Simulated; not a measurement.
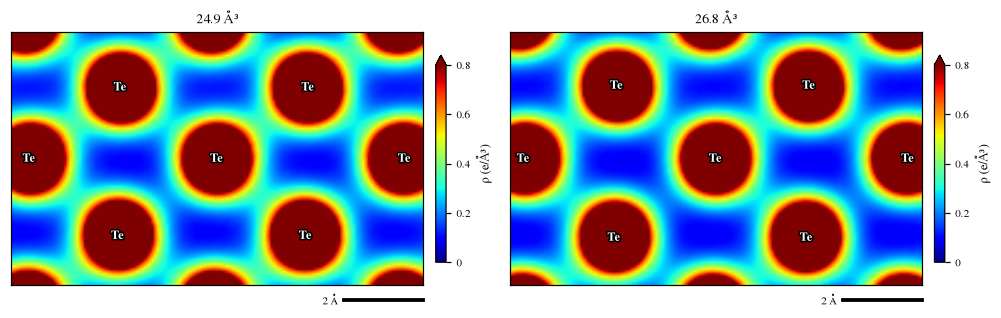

Te. The valence electron density of cells scaled evenly to different volumes (given per atom above each panel), on the (011̄) plane of each (indices in the axes of the cell below), at one length scale and on one colour scale.

Level of theory: DFT, PBE, PAW with the program's default frozen-core files, scalar-relativistic.

The density is the valence pseudo-density of a PAW calculation; it isn't the true density close to the nuclei.

The largest cell:

```
CELL_PARAMETERS angstrom
4.24817 -2.37908 0.00000
4.24817 2.37908 0.00000
-0.13088 0.00000 3.97050
ATOMIC_POSITIONS crystal
Te 0.67600 0.67600 0.67500
Te 0.32400 0.32400 0.32500
Te 0.00000 0.00000 0.00000
```

| volume (Å³/atom) | Te–Te contact in the plane (Å) | ρ at its midpoint (e/Å³) | pressure (GPa) | 
| --- | --- | --- | --- |
| 24.90 | 2.931 | 0.346 | 15.9 | 
| 25.96 | 2.972 | ? | ? | 
| 26.75 | 3.002 | 0.310 | 8.5 | 

What values belong in the row with question marks?

Over the known rows ln ρ falls by 1.55 per Å of Te–Te distance (the line through the two), which gives 0.325 e/Å³ at 2.972 Å; the calculation gives 0.324 e/Å³. For the pressure, a straight line in volume between the neighbouring rows gives 11.7 GPa; the calculation gives 11.4.

Time and hardware: 3 timed runs behind this (inputs of 3 atoms) took 31 to 33 s of wall time each, on one thread of Arm Neoverse V1. Launch command: `dft run input.yaml --threads 1 --pin off --max-ram 4096MiB --backend cpu --events-out ev --progress --plain --runs-dir out`. The hosts were shared, so the times are rough. The program was a development build.
